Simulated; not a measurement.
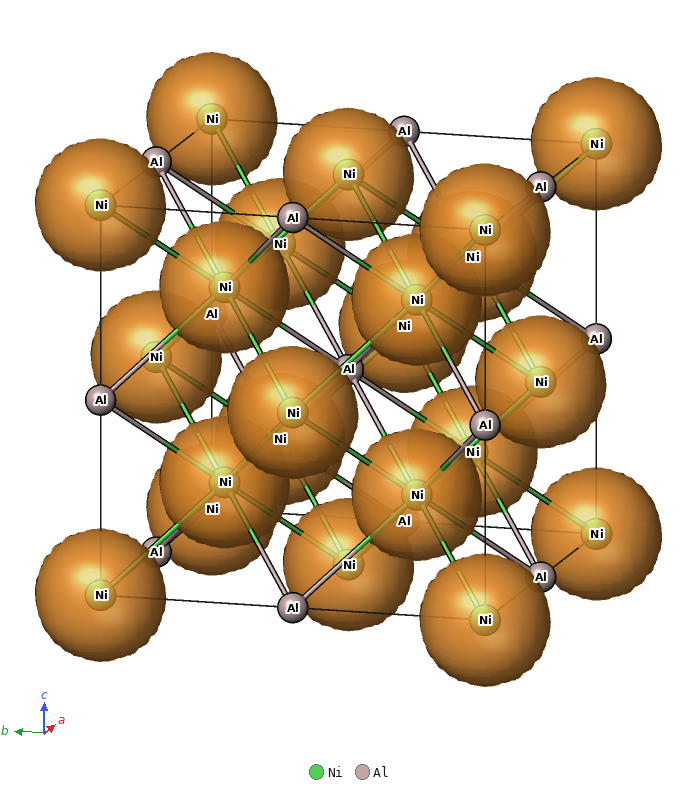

*AlNi3. Isosurface of the valence electron density at 0.6 e/Å³ (orange), seen at an oblique angle. Sticks mark near contacts.*

Space group Fm-3m; a cell that goes back to a database of computed crystals (as listed there, or changed since), not necessarily the ambient phase; computed pressure about 2 GPa in this cell; the program warned that a starting moment wasn't kept; spin-polarised, but the moments vanished.

Method: Kohn-Sham DFT of a periodic cell, PBEsol, built-in PAW.

The density is the valence pseudo-density of a PAW calculation; it isn't the true density close to the nuclei.

Input file:

```
crystal:
  lattice:
    - [0.0, 2.8018887551, 2.8018887551]
    - [2.8018887551, 0.0, 2.8018887551]
    - [2.8018887551, 2.8018887551, 0.0]
  atoms:
    - { symbol: Ni, position: [0.75, 0.75, 0.75], spin: 1.0 }
    - { symbol: Ni, position: [0.0, 0.0, 0.0], spin: 1.0 }
    - { symbol: Ni, position: [0.25, 0.25, 0.25], spin: 1.0 }
    - { symbol: Al, position: [0.5, 0.5, 0.5] }
hamiltonian:
  xc: pbesol
  pseudopotentials: { kind: paw }
magnetization:
  spin_polarized: true
kpoints:
  mp_grid: { grid: [8, 8, 8] }
scf:
  occupations: { method: fermi_dirac, width: 0.05 }
output:
  forces: true
  stress: true
  eigenvalues: true
  write_density: true
  write_potential: true
  elf: true
  volumetric_format: npy
relax:
  f_tol: 0.01
  max_steps: 40
  cell: { stress_tol: 0.05, p_target: 2.0 }
```

Run with:

```sh
dft run input.yaml --threads 2 --pin off --max-ram 5632MiB --backend cpu --events-out ev --progress --plain --runs-dir out
```

Below, planes, directions and counts refer to the conventional cell (a = 5.58 Å, b = 5.58 Å, c = 5.58 Å, α = 90.00°, β = 90.00°, γ = 90.00°).

The fields are those of the run's last geometry, not of the input's.

**Which contacts does the surface bridge?**

At this value the density breaks into separate islands; it holds about 80 % of the electrons treated as valence (semicore included). It bridges none of the near contacts. It is pinched off along the sampled Ni–Ni (2.42 Å) and Al–Ni (2.42 Å) contacts. On the grid the lowest density along these lines, outside the cores, is 0.36 e/Å³ (Ni–Ni, 2.42 Å) and 0.26 e/Å³ (Al–Ni, 2.42 Å).

Run time: the PBEsol cell relaxation behind this (4 atoms in its input) needed 15 s of wall time on 2 threads of Arm Neoverse V2, with a peak memory of 0.38 GiB. The host was shared with other jobs. The program was a development build.
